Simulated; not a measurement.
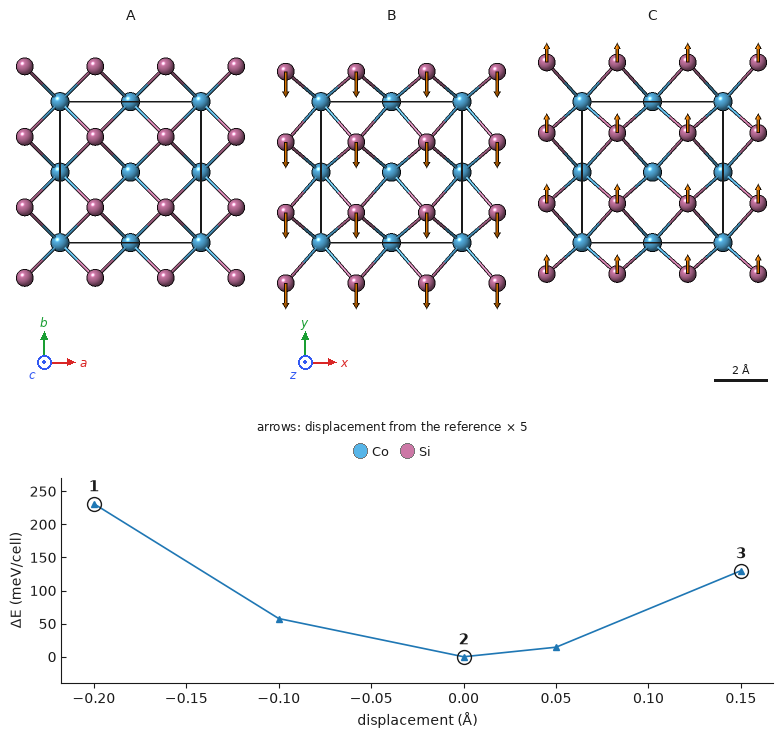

A crystal of CoSi2 (Fm-3m): the whole Si sublattice is shifted rigidly, along Cartesian [0 1 0], all else fixed. The frames are shuffled; the numbered points of the plot belong to them. The picture is a ball-and-stick view of the conventional cell (4 times the calculation's cell), seen along the c axis. Orange arrows: displacements from the reference. Lengths and directions refer to the drawn axes.

All numbers below come from DFT PBE, scalar-relativistic, plane waves, PAW. Set-up: plane-wave cutoff 420 eV; k-point mesh 16 × 16 × 16; occupations gaussian; smearing width 0.15 eV; no spin polarisation. Energies (free energies at the smearing named) are counted from the relaxed crystal.

**Match the frames to the points.**

Point 1 is frame B (the displacement −0.20 Å, 231.2 meV/cell); 2 is frame A (the displacement 0.00 Å, 0.0 meV/cell); 3 is frame C (the displacement 0.15 Å, 130.0 meV/cell). The lowest computed point lies at the displacement 0.00 Å (0.0 meV/cell). The end points stand at 231.2 meV/cell (−0.20 Å) and 130.0 meV/cell (0.15 Å). A fit over the points gives a curvature at zero of about 12 eV/Å² per cell. At the highest point the shortest interatomic distance is 2.21 Å, against 2.32 Å in the reference. The distortion takes the space group from Fm-3m to I4mm.

Cost: 5 of the runs behind this (PBE single point; inputs of 3 atoms) needed 5.2 to 18 s of wall time each (median 17 s), on one thread of AMD EPYC 7R43 (Zen 3). Launch command: `dft run input.yaml --threads 1 --pin off --max-ram 2560MiB --backend cpu --events-out ev --progress --plain --runs-dir out`. The hosts were shared, and the program was a development build.
